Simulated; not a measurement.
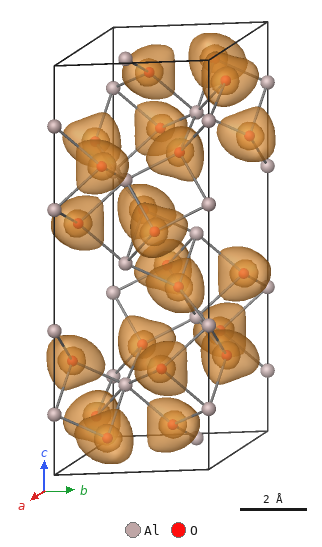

Figure. Al$_{2}$O$_{3}$. Isosurface of the electron localisation function at 0.75 (orange), seen slightly off an axis. Core shells and regions of very low density are left out. Sticks mark near contacts.

Space group R-3c; changed on purpose from its base cell (volume × 0.98, shape and atoms relaxed); computed pressure about 5 GPa in this cell.

Level of theory: DFT PBEsol, scalar-relativistic, plane waves, PAW.

In a PAW calculation such maps are meaningful between the atoms, not at the nuclei.

Q: Where are the electrons localised?

A: At this value the surface marks out 18 regions on O in which the atom's valence shell and bonds are merged, counted in one cell of 30 atoms. Regions shared between cells count once.

Values along some short contacts:
Al–O (1.85 Å): the ELF peaks at about 0.85 in the valence shell of O, 0.7 Å from its nucleus, and is about 0.80 at the midpoint. Al–O (1.96 Å): the ELF peaks at about 0.85 in the valence shell of O, 0.7 Å from its nucleus, and is about 0.75 at the midpoint.

Q: Does the calculation give a band gap?

A: It is gapped, with a Kohn–Sham gap of 6.3 eV on the k-point mesh, an upper bound to the gap of this method.

Cost: the PBEsol fixed-volume relaxation behind this (10 atoms in its input) took 14 s (wall time) on 4 threads of AMD EPYC 7R43 (Zen 3), with a peak memory of 0.46 GiB. Launch command: `dft run input.yaml --threads 4 --pin off --max-ram 10240MiB --backend cpu --events-out ev --progress --plain --runs-dir out`. The host was shared, so the time is rough. The program was a development build.
